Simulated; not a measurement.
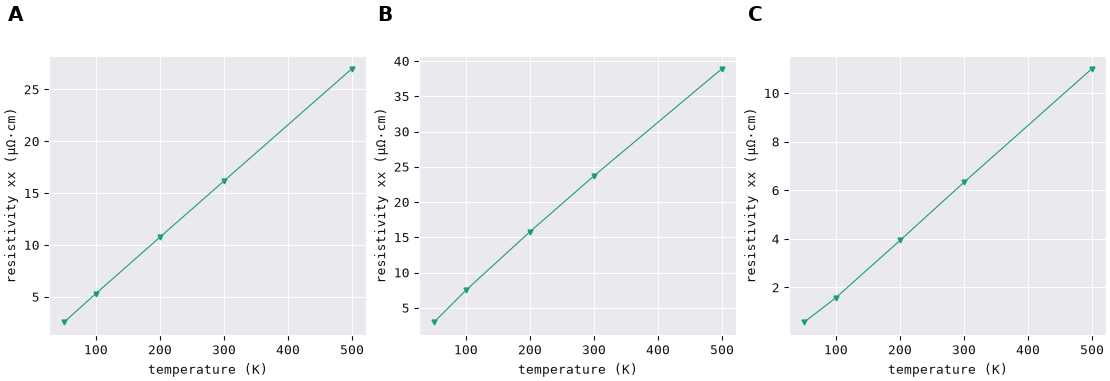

Each panel shows the resistivity xx against temperature for one of these solids: LiAg, Pm-3m (No. 221), 15.9 Å³/atom; Rb, Im-3m (No. 229), 91.5 Å³/atom; SrCd, Pm-3m (No. 221), 33.5 Å³/atom.

Calculation: plane-wave density functional theory, PAW datasets, Methfessel-Paxton smearing 0.2 eV: resistivity and Hall coefficient from the Boltzmann equation with scattering by harmonic phonons alone, displaced supercell. Level: PBE, no spin polarisation.

Question: Match the panels to the solids.

Answer: A is Rb (resistivity xx from 2.5 μΩ·cm to 27.0 μΩ·cm); B is SrCd (resistivity xx from 2.9 μΩ·cm to 38.9 μΩ·cm); C is LiAg (resistivity xx from 0.6 μΩ·cm to 11.0 μΩ·cm).

For LiAg, limits of the calculation: not converged in the fine mesh; small supercell, couplings not converged in it.

For Rb, limits of the calculation: not converged in the fine mesh; small supercell, couplings not converged in it.

For SrCd, limits of the calculation: not converged in the fine mesh; small supercell, couplings not converged in it.

Time and hardware: 3 timed runs behind this (PBE phonon) took 29 s to 1.8 min of wall time each, on 8 threads of Arm Neoverse V1. Launch command: `dft run input.yaml --threads 8 --pin off --max-ram 15360MiB --backend cpu --events-out ev --progress --plain --runs-dir out`. The hosts were shared, so the times are rough. The program was a development build.
